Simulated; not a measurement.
**Geometry relaxation, with input and output: C (part 2 of 3)**

Continued. System: C (slab, 28 atoms in the cell). Method: DFT PBEsol, scalar-relativistic, plane waves, PAW, no spin polarisation; cutoff 420 eV, 5×9×1 k-mesh, Gaussian smearing of 0.05 eV. The structure derives from an entry of the Crystallography Open Database. The input holds or restrains some coordinates. It belongs to a series of runs on one base structure; here: upper atoms moved at random (sigma 0.25 Å), then relaxed.

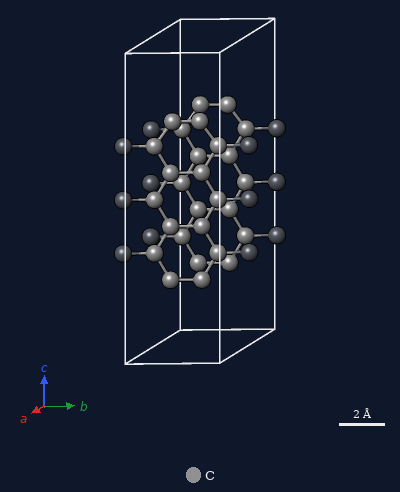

Fig. 1: The geometry at step 7 of the log (ball-and-stick view of the cell of the calculation, with the vacuum cut short, seen slightly off an axis; neighbours outside the cell are drawn fainter).

## Output, continued
```
relax step   5: F+E_penalty+E_count = -6886.97285660 eV  Δ(F+E_penalty+E_count) = -3.206e-1 eV  max|allowed force component| = 9.484e-1 eV/Å  Δτ_max = 0.2000 Å  (6 SCF iters, dr2 threshold 1.00e-4 eV, accepted)
efield: sawtooth ramp at fractional position 0.9816 (handed on by an earlier solve), width 0.0400; the density the first Hamiltonian is built on has a dipole p = 0.121 e·Å; the dipole correction subtracts the counter field D = 3.19e-2 V/Å, which shifts the + side's vacuum level by -0.71 eV against the − side's; the planar-averaged density in the ramp window peaks in size at 4.5e-7 e/Å³
preconditioner: auto → LDOS  [metal: Δε(μ)=0.018 eV  Ē_g=13.528 eV  σ=0.050 eV  W_gap=0.20  n_scr=100 (ndim 8)  ℏωp=15.0 eV  f_vac=0.543  D(μ)=6.39/eV (n_scr^D=22)  β→1.0]
SCF 6 converged in 7 iterations: F = -6887.196281 eV  dr2 = 2.23e-5
relax step   6: F+E_penalty+E_count = -6887.19628077 eV  Δ(F+E_penalty+E_count) = -2.234e-1 eV  max|allowed force component| = 4.741e-1 eV/Å  Δτ_max = 0.1834 Å  (7 SCF iters, dr2 threshold 5.62e-5 eV, accepted)
efield: sawtooth ramp at fractional position 0.9816 (handed on by an earlier solve), width 0.0400; the density the first Hamiltonian is built on has a dipole p = 0.126 e·Å; the dipole correction subtracts the counter field D = 3.31e-2 V/Å, which shifts the + side's vacuum level by -0.74 eV against the − side's; the planar-averaged density in the ramp window peaks in size at 4.5e-7 e/Å³
preconditioner: auto → LDOS  [metal: Δε(μ)=0.016 eV  Ē_g=13.506 eV  σ=0.050 eV  W_gap=0.17  n_scr=100 (ndim 8)  ℏωp=15.0 eV  f_vac=0.544  D(μ)=6.44/eV (n_scr^D=22)  β→1.0]
SCF 7 converged in 5 iterations: F = -6887.203314 eV  dr2 = 1.13e-5
relax step   7: F+E_penalty+E_count = -6887.20331396 eV  Δ(F+E_penalty+E_count) = -7.033e-3 eV  max|allowed force component| = 4.509e-1 eV/Å  Δτ_max = 0.0436 Å  (5 SCF iters, dr2 threshold 1.40e-5 eV, accepted)
efield: sawtooth ramp at fractional position 0.9816 (handed on by an earlier solve), width 0.0400; the density the first Hamiltonian is built on has a dipole p = 0.126 e·Å; the dipole correction subtracts the counter field D = 3.33e-2 V/Å, which shifts the + side's vacuum level by -0.74 eV against the − side's; the planar-averaged density in the ramp window peaks in size at 4.1e-7 e/Å³
preconditioner: auto → LDOS  [metal: Δε(μ)=0.025 eV  Ē_g=13.488 eV  σ=0.050 eV  W_gap=0.27  n_scr=100 (ndim 8)  ℏωp=15.0 eV  f_vac=0.544  D(μ)=6.49/eV (n_scr^D=22)  β→1.0]
SCF 8 converged in 5 iterations: F = -6887.207714 eV  dr2 = 2.54e-6
  greatest PAW one-centre occupation: 0.689 electrons in one spin orbital (limit 2), on the C atom at site 26 (counted from 0), in its partial waves of l = 0
relax step   8: F+E_penalty+E_count = -6887.20771386 eV  Δ(F+E_penalty+E_count) = -4.400e-3 eV  max|allowed force component| = 5.676e-2 eV/Å  Δτ_max = 0.0172 Å  (5 SCF iters, dr2 threshold 5.08e-5 eV, accepted)
SCF iter   1: F=—  HF=-6887.209740 eV  |F-HF|=—  |Δ(HF+E_count)|=         —  Δρ=9.67e-4  dr2=5.85e-3  ethr=2.67e-5  p=0.125 e·Å  D=3.31e-2 V/Å  ΔV_dip=-0.74 eV  dr2_dipole=2.96e-8  V_vac-E_F(+/−)=5.63/6.37 eV  ⟨swp⟩=2.0  Hψ=3730  notcnv=0  defer=462
efield: sawtooth ramp at fractional position 0.9816 (handed on by an earlier solve), width 0.0400; the density the first Hamiltonian is built on has a dipole p = 0.125 e·Å; the dipole correction subtracts the counter field D = 3.31e-2 V/Å, which shifts the + side's vacuum level by -0.74 eV against the − side's; the planar-averaged density in the ramp window peaks in size at 4.1e-7 e/Å³
preconditioner: auto → LDOS  [metal: Δε(μ)=0.025 eV  Ē_g=13.490 eV  σ=0.050 eV  W_gap=0.27  n_scr=100 (ndim 8)  ℏωp=15.0 eV  f_vac=0.544  D(μ)=6.49/eV (n_scr^D=22)  β→1.0]
SCF iter   2: F=—  HF=-6887.211867 eV  |F-HF|=—  |Δ(HF+E_count)|=   2.13e-3  Δρ=1.44e-3  dr2=1.95e-2  ethr=5.23e-6  p=0.125 e·Å  D=3.30e-2 V/Å  ΔV_dip=-0.74 eV  dr2_dipole=1.93e-7  V_vac-E_F(+/−)=5.63/6.37 eV  ⟨swp⟩=2.8  Hψ=3502  notcnv=0  defer=480  recentre
SCF iter   3: F=—  HF=-6887.208472 eV  |F-HF|=—  |Δ(HF+E_count)|=   3.39e-3  Δρ=3.01e-4  dr2=5.88e-4  ethr=5.23e-6  p=0.125 e·Å  D=3.31e-2 V/Å  ΔV_dip=-0.74 eV  dr2_dipole=1.55e-8  V_vac-E_F(+/−)=5.63/6.37 eV  ⟨swp⟩=2.0  Hψ=2548  notcnv=0  defer=480
SCF iter   4: F=—  HF=-6887.208374 eV  |F-HF|=—  |Δ(HF+E_count)|=   9.85e-5  Δρ=4.24e-5  dr2=6.71e-6  ethr=5.25e-7  p=0.125 e·Å  D=3.31e-2 V/Å  ΔV_dip=-0.74 eV  dr2_dipole=1.46e-8  V_vac-E_F(+/−)=5.63/6.37 eV  ⟨swp⟩=2.1  Hψ=2076  notcnv=0  defer=480
SCF iter   5: F=—  HF=-6887.208059 eV  |F-HF|=—  |Δ(HF+E_count)|=   3.15e-4  Δρ=7.90e-6  dr2=2.66e-7  ethr=5.99e-9  p=0.125 e·Å  D=3.31e-2 V/Å  ΔV_dip=-0.74 eV  dr2_dipole=3.66e-9  V_vac-E_F(+/−)=5.63/6.37 eV  ⟨swp⟩=2.0  Hψ=2528  notcnv=0  defer=480
SCF iter   6: F=-6887.208059 eV  HF=-6887.208059 eV  |F-HF|=3.38e-8  |Δ(HF+E_count)|=   1.25e-7  Δρ=2.49e-6  dr2=3.18e-8  ethr=8.93e-11  p=0.125 e·Å  D=3.31e-2 V/Å  ΔV_dip=-0.74 eV  dr2_dipole=6.14e-10  V_vac-E_F(+/−)=5.63/6.37 eV  ⟨swp⟩=18.0  Hψ=15828  notcnv=0
SCF 9 converged in 6 iterations: F = -6887.208059 eV  dr2 = 3.18e-8
  greatest PAW one-centre occupation: 0.688 electrons in one spin orbital (limit 2), on the C atom at site 27 (counted from 0), in its partial waves of l = 0
relax step   9: F+E_penalty+E_count = -6887.20805904 eV  Δ(F+E_penalty+E_count) = -3.452e-4 eV  max|allowed force component| = 1.037e-2 eV/Å  Δτ_max = 0.0079 Å  (6 SCF iters, accepted)
```

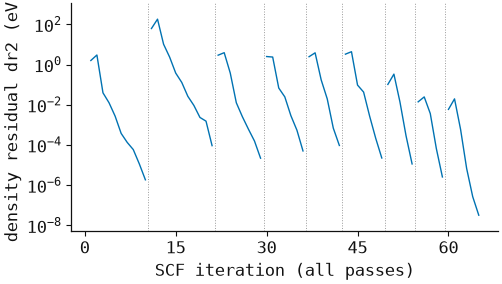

Fig. 2: Convergence of the self-consistent field: density residual dr2 against the SCF iteration. The dotted lines part the SCF passes of the relaxation: geometry steps, rejected trials and re-solves on a re-selected basis. The 9 passes take 5 to 11 iterations each, 65 in all.

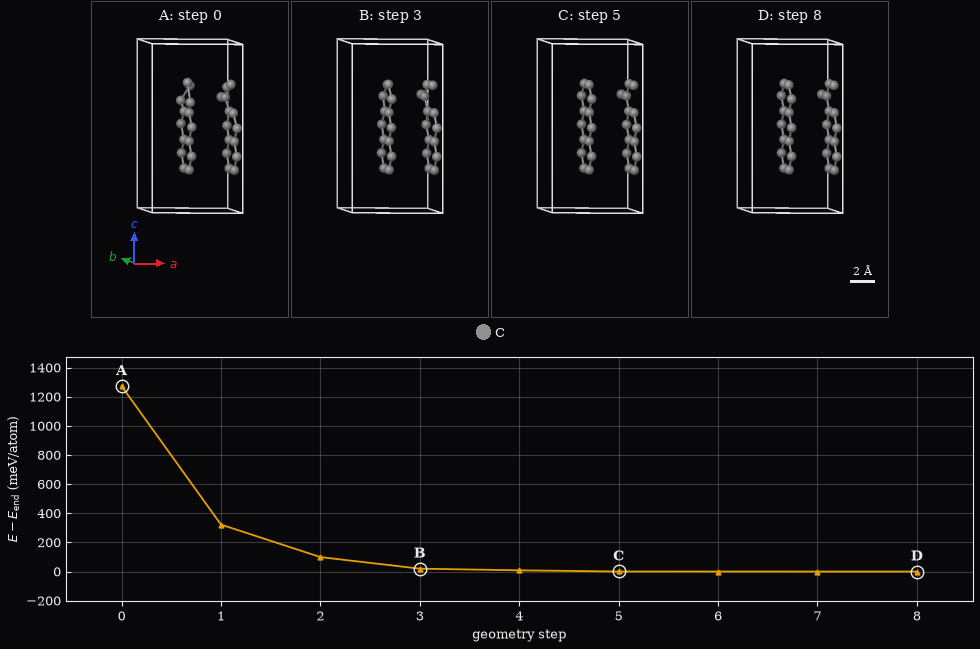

Fig. 3: Frames of the restrained relaxation (ball-and-stick view of the cell of the calculation, with the vacuum cut short (origin shifted), seen slightly off an axis) above the curves, on which the letters mark them (the first geometry is step 0 here and step 1 in the log).

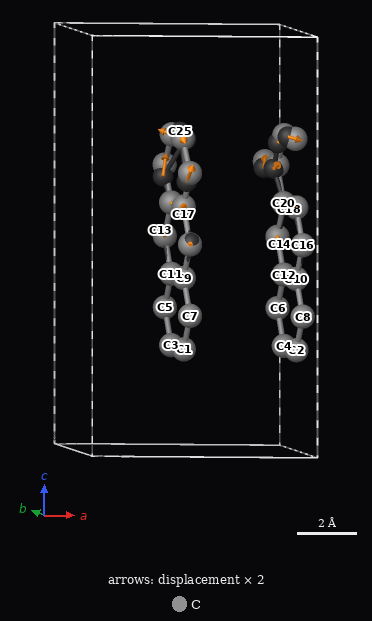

Fig. 4: Start (faint) and end (solid) with the displacements as orange arrows, magnified 2 times (ball-and-stick view of the cell of the calculation, with the vacuum cut short (origin shifted), seen slightly off an axis). The atom that moves furthest is C27 (0.52 Å). The lattice vectors keep their values. Distances before and after: C21–C23 1.918 → 1.391 Å, C24–C26 1.832 → 1.389 Å, C23–C25 1.807 → 1.389 Å, C19–C21 1.033 → 1.430 Å. New near contacts form: C21–C23 (1.92 → 1.39 Å). Among the angles that change: C23–C25–C27 90.3° → 125.9°, C18–C24–C26 94.5° → 113.5°, C18–C24–C22 139.3° → 120.5°. After 8 geometry steps the energy has fallen by 1273 meV per atom. Largest force component left free by the constraints: 85 eV/Å at the start, 0.01 eV/Å at the end. (Atoms are counted from 1 in the order of the input.)

```
WARN: The output density's exchange-correlation potential varies sharply where the density is thin. Do not read a vacuum level from v_tot or v_xc, or from such a field of the output density. On a cell that repeats whose density bears no net charge and no dipole along the vacuum's axis use v_es (v_loc + v_h of the components); under efield.dipole_correction with no amplitude use v_es + v_field, which holds any external_charges[].barrier, or the levels of the report's work_function block, which leave it out; under a non-zero efield.amplitude the vacuum is tilted and has no level; on a cell that repeats and bears such a dipole with no correction it is tilted too, and efield.dipole_correction with no amplitude gives each side of its ramp a level where efield: is served; in a cell that repeats whose density bears a net charge (total_charge, or a fill off its count) it is curved and has none; of a slab under crystal.periodic whose density bears no net charge use v_es, which has a level on each side, short of where the two are joined; of another it falls or rises all the way out and has none; of a slab beside external_charges read slab_vacuum_level instead, which it has where they leave it neutral. The grid or the basis barely resolves most such structure, and the values can differ between equally converged runs; as a rule a tighter scf.convergence.dr2_threshold does not remove it. Where the density itself ripples (under the LDA too) a higher basis.ecutwfc lessens it. The files hold the spikes' plane waves up to the density's cutoff. Files: v_tot_of_output_density and the like, and their columns of v_z.tsv (output.write_potential); v_xc_of_output_density and the like, and their columns of v_comp_z.tsv (output.write_potential_components). Measured: with its Gaussian average of σ = 0.25 Å subtracted twice, the exchange-correlation potential is over 0.1 eV at 124 of the grid points where the equally averaged density (valence and model cores) is under 1e-3 e/Å³, and 0.201 eV at the most among them, at an averaged density of 3.8e-8 e/Å³. The input density's (outcome.potential() and, of a run that writes arrays, v_tot and v_xc) is over 0.1 eV, so measured, at 65 points of its own thin density, 0.148 eV at the most. See output.write_potential in the manual, Limitations
SCF converged after 6 iterations
Free energy (F): -6887.208059 eV
Harris-Foulkes:  -6887.208059 eV  (|F-HF|=3.38e-8)
Internal energy: -6887.199946 eV  (E = F + TS)
E sigma→0 (E₀):  -6887.204003 eV
Entropy (-TS):   -0.008113 eV (-0.290 meV/atom)
Fermi energy:    -1.566688 eV
Dipole field:    D = 0.033118 V/Å  (p = 0.125520 e·Å, saw-weighted, corrected)
Work function:   Φ+ = 5.6286 eV   Φ− = 6.3697 eV
Levels:          The Fermi level and band energies are counted from a zero that moves with the ramp; work functions are not
--- Per-component energies (eV) ---
  E_band       = -1084.199261
  E_kinetic    = 2507.145232
  E_local      = -57423.987707  (includes V_loc(G=0)·N_el)
  E_nonlocal   = 769.030303
  E_hartree    = 27443.586206
  E_xc         = -1314.586971
  E_vxc        = -1632.133910  (∫ρ·V_xc dr)
  E_paw        = -2671.143658  (= ΣΔE_a)
  E_vpaw       = -191.612659  (= ΣTr[D̂ρ^β])
  E_aug_tail   = 0.000228  (compensation charges beyond the density's cutoff)
  E_efield     = 0.002079  (sawtooth field / dipole correction)
  E_vefield    = 0.191213  (∫n·V_field dr)
  E_ewald      = 23802.163526
  E_core_change = 0.590814  (= ΣΔE_core)
  E_smearing   = -0.008113  (= −TS)
  E_closure    = -0.000000  (closes the sum)
  Σ components = -6887.208059   (vs F -6887.208059, Δ=0.00e0)
--- Forces (eV/Å), atoms counted from 1 ---
  atom   1  C     -2.70070803     6.83352261     1.28592297
  atom   2  C     -2.70069390     6.83351990     1.28596630
  atom   3  C      2.70114653    -6.83337160     1.28609388
  atom   4  C      2.70113406    -6.83335531     1.28616414
  atom   5  C     -0.15701183     0.40307487    -1.16012209
  atom   6  C     -0.15686601     0.40337981    -1.15964434
  atom   7  C      0.15953468    -0.40233354    -1.15891106
  atom   8  C      0.15948071    -0.40221440    -1.15928663
  atom   9  C     -0.22283741     0.55014258    -0.12338765
  atom  10  C     -0.22248954     0.54940440    -0.12576360
  atom  11  C      0.21828413    -0.55045937    -0.12910599
  atom  12  C      0.21801760    -0.55097580    -0.12519855
  atom  13  C      0.00010158    -0.00587667     0.00691564
  atom  14  C     -0.00008454     0.00142641    -0.00041574
  atom  15  C      0.00306719    -0.00571507    -0.00554099
  atom  16  C      0.00081046    -0.00136055     0.00079217
  atom  17  C     -0.00222940     0.00637269     0.00010480
  atom  18  C     -0.00021748     0.00149893     0.00294476
  atom  19  C      0.00035846    -0.00020910     0.00547257
  atom  20  C     -0.00039759    -0.00026182    -0.00098372
  atom  21  C     -0.00806949     0.01037391    -0.00029276
  atom  22  C     -0.00578848     0.00451037     0.00204947
  atom  23  C      0.00872858    -0.00465188     0.00071599
  atom  24  C      0.00613030    -0.00874005    -0.00424727
  atom  25  C      0.00208257     0.00802998    -0.00587520
  atom  26  C      0.00048952     0.00176995    -0.00193429
  atom  27  C     -0.00292528    -0.00892226    -0.00197992
  atom  28  C      0.00067913     0.00153187    -0.00048320
  max |Σ_I F_I| component: 2.74e-4 eV/Å
--- Band table (eV; the first three rows and the last of 23) ---
  k-point 0: bands = ["-20.3941", "-20.2260", "-19.4040", "-19.2460", "-17.8139", "-17.6690", "-15.7579", "-15.6382", "-15.0534", "-14.9935", "-14.3472", "-14.3335", "-14.1708", "-14.1160", "-13.8459", "-13.8349", "-13.3011", "-13.2913", "-12.6813", "-12.6326", "-10.8314", "-10.8207", "-10.5918", "-10.5500", "-10.4870", "-10.4744", "-9.0309", "-8.8184", "-8.7841", "-8.5772", "-8.5750", "-8.1027", "-8.0684", "-7.9371", "-7.6888", "-6.8491", "-6.8348", "-6.6615", "-6.2672", "-5.5417", "-5.5181", "-5.2945", "-5.2514", "-5.0835", "-4.1090", "-3.4964", "-3.2701", "-3.2027", "-3.0996", "-2.9105", "-2.7306", "-2.6938", "-2.0134", "-1.9364", "-1.5546", "-1.3095", "-0.2700", "-0.2080", "-0.1898", "-0.1730", "-0.1438", "0.2702", "0.4079", "0.5376", "0.6379", "0.7048", "2.2738", "2.6951", "3.0085", "3.7347", "4.1842", "4.5164", "4.9854", "5.0572", "5.4416", "5.9544", "5.9679", "6.3229", "6.5459", "6.7366", "7.1785", "7.4744", "7.4780", "7.4824"]
  k-point 1: bands = ["-20.3192", "-20.1566", "-19.3310", "-19.1781", "-17.7457", "-17.6059", "-15.8804", "-15.8694", "-15.6508", "-15.5638", "-14.9615", "-14.9423", "-14.0363", "-14.0078", "-13.3294", "-13.2766", "-12.8646", "-12.8423", "-12.5254", "-12.5220", "-11.2286", "-11.2050", "-10.4182", "-10.4087", "-9.9816", "-9.9717", "-8.9909", "-8.9873", "-8.9258", "-8.5506", "-8.5394", "-7.8363", "-7.8261", "-7.8142", "-7.6248", "-6.9296", "-6.9242", "-6.5998", "-6.1753", "-5.5993", "-5.5869", "-5.3606", "-5.3370", "-5.0323", "-4.0571", "-3.6188", "-3.5459", "-3.3303", "-3.2743", "-3.1020", "-2.9168", "-2.7089", "-2.5658", "-2.3622", "-2.0287", "-1.6631", "-0.3829", "-0.3082", "0.2151", "0.3628", "0.3713", "0.3989", "0.4910", "0.4981", "0.9392", "1.2892", "2.2010", "2.4932", "3.1524", "3.8573", "4.3204", "4.6350", "4.8823", "5.1103", "5.1569", "5.9572", "6.1066", "6.4397", "6.6627", "6.7909", "7.3861", "7.4075", "7.4695", "7.5050"]
```

Run time: the PBEsol relaxation behind this (28 atoms in its input) took 9.4 min of wall time on 4 threads of Arm Neoverse V1, with a peak memory of 2 GiB. Command: `dft run input.yaml --threads 4 --pin off --max-ram 10240MiB --backend cpu --events-out ev --progress --plain --runs-dir out`. The host was shared, and the program was a development build.
